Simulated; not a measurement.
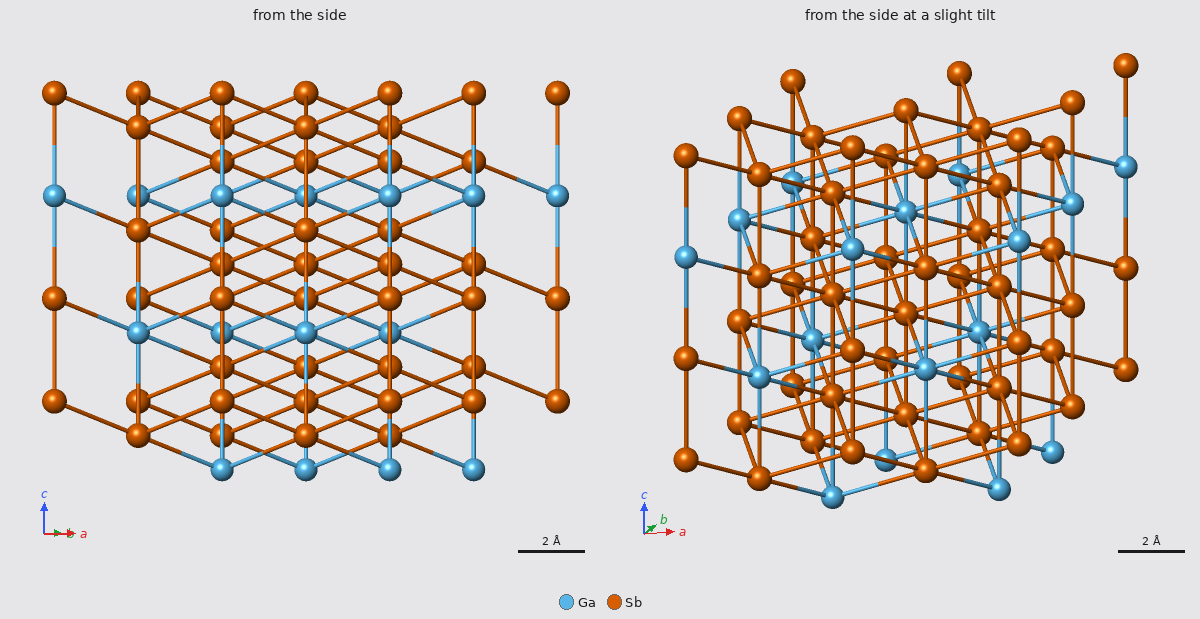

A ball-and-stick picture of a periodic slab, seen from the side and from the side at a slight tilt. The surface normal points up in side views; the vacuum is left out. 2×2 cells are drawn in the plane, with atoms at the edges repeated.

The cell holds 3 Ga, 9 Sb.

What do the upper and lower surfaces expose?

The top face ends in Sb, the bottom face in Ga. The faces differ, so the slab can carry a dipole.

What is its extent along the surface normal?

About 12 Å from the lowest to the highest atom.

State the number of planes and their content from above.

Twelve planes: Sb / Sb / Sb / Ga / Sb / Sb / Sb / Ga / Sb / Sb / Sb / Ga.

The initial geometry was a structure listed in the Materials Project. The crystal was then opened or pressed together across a cut. It went into a calculation with the program.

At this level of theory the run's own cell isn't at rest (forces up to 0.7 eV/Å), so its distances can differ from those at equilibrium, the more so the softer the solid.

A run of the PBE+D3(BJ) single point behind this (12 atoms in its input) took 2.8 min (wall time) on 2 threads of Arm Neoverse V1, with a peak memory of 1.9 GiB. The host was shared, so the time is rough. The program was a development build.
